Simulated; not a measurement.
**CuW$_{7}$S$_{16}$ (cell charge −1, with a compensating background) (cell with a defect): density, localisation and related maps**

Input file:

```
crystal:
  lattice:
    - [-6.3081952792, 0.0, 0.0]
    - [3.1540976396, -5.4630573638, 0.0]
    - [0.0, 0.0, 12.1424799523]
  atoms:
    - { symbol: Cu, position: [0.3760572261, 0.2472809064, 0.7306077969], spin: 2.0 }
    - { symbol: W, position: [0.3233630658, 0.6641388464, 0.7533659101] }
    - { symbol: W, position: [0.8303266925, 0.1590096692, 0.7534221455] }
    - { symbol: W, position: [0.842613278, 0.6642280501, 0.7533953625] }
    - { symbol: W, position: [0.1668861604, 0.3321731953, 0.2508506876] }
    - { symbol: W, position: [0.1668424779, 0.8322616739, 0.2505669964] }
    - { symbol: W, position: [0.6666624879, 0.3321622872, 0.2508458411] }
    - { symbol: W, position: [0.6666955893, 0.8319803012, 0.2503524791] }
    - { symbol: S, position: [0.3334029037, 0.1654416145, 0.1211657653] }
    - { symbol: S, position: [0.3332680351, 0.6647403979, 0.1210252741] }
    - { symbol: S, position: [0.8337764447, 0.1661808424, 0.1206038288] }
    - { symbol: S, position: [0.8329135703, 0.6647397632, 0.1210277997] }
    - { symbol: S, position: [0.1482313739, 0.3572423528, 0.6173927372] }
    - { symbol: S, position: [0.1946177145, 0.879405283, 0.6365660176] }
    - { symbol: S, position: [0.7085873511, 0.3591060736, 0.6133092319] }
    - { symbol: S, position: [0.6646832882, 0.8276807017, 0.6251369119] }
    - { symbol: S, position: [0.3335193532, 0.1656674449, 0.380719896] }
    - { symbol: S, position: [0.3337539595, 0.66634055, 0.3804198075] }
    - { symbol: S, position: [0.8329156948, 0.1644855784, 0.3799605763] }
    - { symbol: S, position: [0.833976129, 0.6663090125, 0.3804136228] }
    - { symbol: S, position: [0.1702799091, 0.3095969655, 0.8701445665] }
    - { symbol: S, position: [0.1432092469, 0.7811998182, 0.8933211204] }
    - { symbol: S, position: [0.6423390001, 0.3095913419, 0.8734584397] }
    - { symbol: S, position: [0.659250399, 0.8167436969, 0.8811600074] }
  host:
    lattice:
      - [3.1540976396, 0.0, 0.0]
      - [-1.5770488198, 2.7315286819, 0.0]
      - [0.0, 0.0, 12.1424799523]
    atoms:
      - { symbol: W, position: [0.3333333333, 0.6666666667, 0.7500135161] }
      - { symbol: W, position: [0.6666666667, 0.3333333333, 0.2499864839] }
      - { symbol: S, position: [0.3333333333, 0.6666666667, 0.1203027779] }
      - { symbol: S, position: [0.6666666667, 0.3333333333, 0.6203295902] }
      - { symbol: S, position: [0.3333333333, 0.6666666667, 0.3796704098] }
      - { symbol: S, position: [0.6666666667, 0.3333333333, 0.8796972221] }
total_charge: -1
basis:
  ecutwfc: 420
  xc_grid: 2
kpoints:
  mp_grid: { grid: [3, 3, 2], shift: [0.0, 0.0, 0.5] }
hamiltonian:
  xc: pbe
  dispersion: d3bj
scf:
  occupations: { method: gaussian, width: 0.01 }
output:
  forces: true
  stress: false
  eigenvalues: true
  populations: true
  charged_corrections:
    defect_position: [0.33333333, 0.16666667, 0.75001352]
    epsilon: [[14.173, 0.0, 0.0], [0.0, 14.173, 0.0], [0.0, 0.0, 6.6586]]
  write_density: true
  write_potential: true
  elf: true
  volumetric_format: npy
magnetization:
  spin_polarized: true
relax:
  adjacent_minimum: "off"
  f_tol: 0.025
  max_steps: 45
```

Run with:

```sh
dft run input.yaml --threads 4 --pin off --max-ram 10240MiB --backend cpu --events-out ev --progress --plain --runs-dir out
```

The fields are those of the relaxed geometry.

The program warned that a starting moment wasn't kept; spin-polarised, but the moments vanished.

Method: DFT PBE+D3(BJ), scalar-relativistic, plane waves, PAW.

The density is the valence pseudo-density of a PAW calculation; it isn't the true density close to the nuclei.

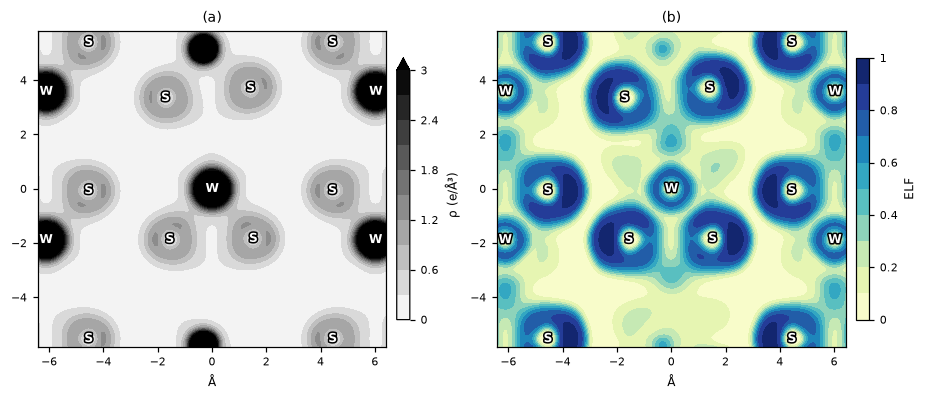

Figure 1. (a) valence pseudo-density; (b) ELF on the (110) plane of the calculation cell.

Q: What does the map show?

A: Atoms in the plane: W and S.
Atoms just off the plane (Cu, 0.4 Å away) can leave unmarked features too.
W–S (2.39 Å): the density is about 0.65 e/Å³ at the midpoint; the ELF peaks at about 0.85 in the valence shell of S, 0.8 Å from its nucleus, and is about 0.50 at the midpoint.
W–S (2.42 Å): ρ is about 0.61 e/Å³ halfway; the ELF peaks at about 0.85 in the valence shell of S, 0.8 Å from its nucleus, and is about 0.50 at the midpoint.
Between the atoms the lowest density in this plane is 0.02 e/Å³.
The features right at W lie inside the PAW spheres, where the map follows smoothed inner orbitals and isn't to be read closely.

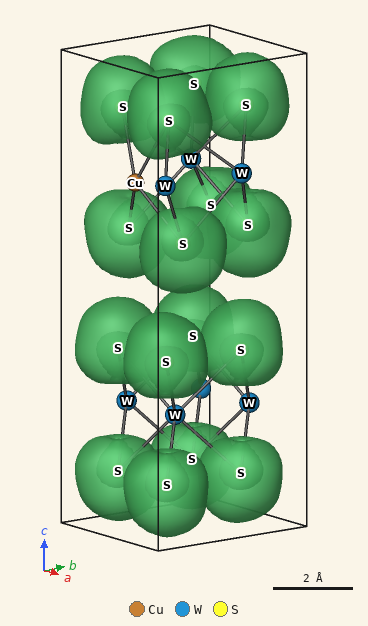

Figure 2. Isosurface of the ELF at 0.7 (green), seen slightly off an axis. Core shells and regions of very low density are left out. Sticks mark near contacts.

Q: Where are the electrons localised?

A: The surface consists of 16 regions wrapped around S (the valence shell of each), counted in one cell of 24 atoms. Regions shared between cells count once. Profiles from the grid: Cu–S (2.30 Å): the ELF peaks at about 0.85 in the valence shell of S, 0.8 Å from its nucleus, and is about 0.50 at the midpoint. W–S (2.33 Å): the ELF peaks at about 0.85 in the valence shell of S, 0.8 Å from its nucleus, and is about 0.50 at the midpoint.

Time and hardware: the PBE+D3(BJ) relaxation behind this (24 atoms in its input) took 1.8 min of wall time on 4 threads of AMD EPYC 9R45 (Zen 5), with a peak memory of 1.8 GiB. The machine was shared, and the program was a development build.
